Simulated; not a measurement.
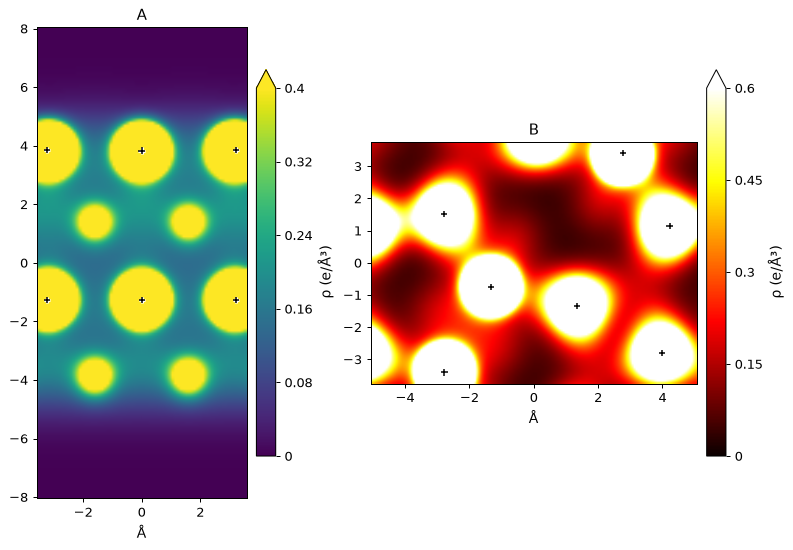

The valence electron density of 2 systems, each on a plane through atoms (crosses mark nuclei in the plane).

Theory: DFT PBE, scalar-relativistic, plane waves, PAW.

System 1: TaAs₂, the (010) plane of the conventional cell. Space group C2/m; a structure from a database of computed crystals, not necessarily the ambient phase.

```xyz
12
Lattice="0.0000 -9.4359 0.0000 3.4191 0.0000 0.0000 0.0000 3.8857 6.8089" Properties=species:S:1:pos:R:3 pbc="T T T"
Ta    0.0000   -4.8283    5.4778
Ta    1.7095   -0.1104    5.4778
Ta    1.7095   -5.4397    1.3311
Ta    0.0000   -0.7218    1.3311
As    1.7095   -3.9932    3.5920
As    0.0000    0.7247    3.5920
As    0.0000   -6.2749    3.2169
As    1.7095   -1.5569    3.2169
As    0.0000   -2.1415    6.0780
As    1.7095    2.5765    6.0780
As    1.7095   -8.1266    0.7309
As    0.0000   -3.4087    0.7309
```

System 2: Zr (slab), the (010) plane of the calculation cell, a cut from vacuum to vacuum. Not relaxed (largest force component 0.6 eV/Å).

```xyz
16
Lattice="6.4673 0.0000 0.0000 -3.2336 5.6008 0.0000 0.0000 0.0000 27.4179" Properties=species:S:1:pos:R:3 pbc="T T T"
Zr    1.6168    0.9335    8.0000
Zr    0.0000    3.7339    8.0000
Zr    4.8504    0.9335    8.0000
Zr    3.2336    3.7339    8.0000
Zr    0.0000    1.8669   10.5839
Zr   -1.6168    4.6673   10.5839
Zr    3.2337    1.8669   10.5839
Zr    1.6168    4.6673   10.5839
Zr    1.6160    0.9341   13.2505
Zr    0.0002    3.7342   13.2525
Zr    4.8491    0.9331   13.2522
Zr    3.2314    3.7335   13.2525
Zr   -0.0012    1.8655   15.6847
Zr   -1.6189    4.6686   15.6806
Zr    3.2332    1.8660   15.6839
Zr    1.6147    4.6675   15.6916
```

> Which map belongs to which system?

Panel A is system 2, Zr: the plane holds Zr. Zr–Zr (3.23 Å): ρ is about 0.17 e/Å³ halfway. Panel B is system 1, TaAs₂: the plane holds Ta and As. Ta–As (2.68 Å): ρ is about 0.42 e/Å³ halfway.

Of two timed runs behind this (PBE single point; inputs of 6 to 16 atoms), the shorter took 31 s of wall time and the longer 33 s, on 1 to 4 threads of AMD EPYC 9R45 (Zen 5) or Arm Neoverse V2. Launch command of the longer: `dft run input.yaml --threads 1 --pin off --max-ram 2560MiB --backend cpu --events-out ev --progress --plain --runs-dir out`. The hosts were shared, and the program was a development build.
